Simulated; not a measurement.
System: ZrS₂, space group P-3m1 (No. 164).

Structure:
```yaml
crystal:
  lattice:
    - [3.63461, 0.00000, 0.00000]
    - [-1.81730, 3.14766, 0.00000]
    - [0.00000, 0.00000, 5.72021]
  atoms:
    - { symbol: Zr, position: [0.00000, 0.00000, 0.00000] }
    - { symbol: S, position: [0.33333, 0.66667, 0.25533] }
    - { symbol: S, position: [0.66667, 0.33333, 0.74467] }
```

Input of one of the runs behind the figure:
```
crystal:
  lattice:
    - [3.6346067953, 0.0, 0.0]
    - [-1.8173033976, 3.1476618175, 0.0]
    - [0.0, 0.0, 5.7202132794]
  atoms:
    - { symbol: Zr, position: [0.0, 0.0, 0.0] }
    - { symbol: S, position: [0.3333333333, 0.6666666667, 0.2553325933] }
    - { symbol: S, position: [0.6666666667, 0.3333333333, 0.7446674067] }
basis:
  ecutwfc: 420
kpoints:
  mp_grid: { grid: [12, 12, 6] }
hamiltonian:
  xc: pbe
  dispersion: d3bj
scf:
  occupations: { method: fixed }
output:
  eigenvalues: true
phonons:
  method: dfpt
  dielectric: true
  rigid_motions: translations
  eigenvectors: true
```

Run as:
```bash
dft run input.yaml --threads 1 --pin off --max-ram 3072MiB --backend cpu --events-out ev --progress --plain --runs-dir out
```

Method: mode Grüneisen parameters, minus d ln(frequency) over d ln(volume), from cells at 0.98 and 1.02 times the rest volume with shape and atoms relaxed, modes matched by rank; plane waves with PAW datasets, Γ-centred k mesh. Level: PBE with D3(BJ), no spin polarisation.

- wave cutoff: 420 eV
- k mesh: 12×12×6
- occupations: fixed
- phonon method: linear response
- q mesh: 1×1×1

What does the calculation give for the mode Grüneisen parameters against frequency?

They run from 0.36 to 0.96; none is negative, so every mode shown stiffens under compression.

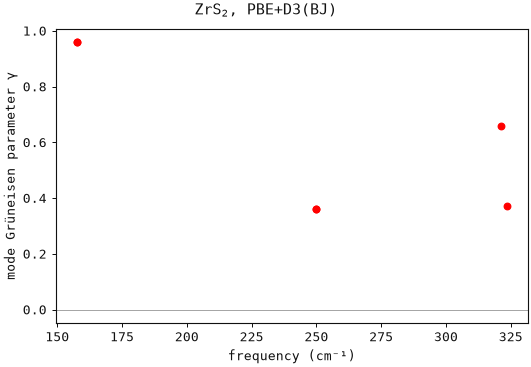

Limits of the calculation: a crossing between the sampled k points may be missed.

Wall times: PBE+D3(BJ) fixed-volume relaxation (2 runs, 3 atoms), 21 to 24 s each on one thread of Intel Xeon Platinum 8488C (Sapphire Rapids); PBE+D3(BJ) cell relaxation (3 atoms), 64 s on one thread of Intel Xeon at 2.5 GHz (Skylake/Cascade Lake); PBE+D3(BJ) phonon run (3 runs), 3.2 to 3.5 min each on one thread of Intel Xeon Platinum 8488C (Sapphire Rapids). Each time covers all that its run computed. The hosts were shared, and the program was a development build.
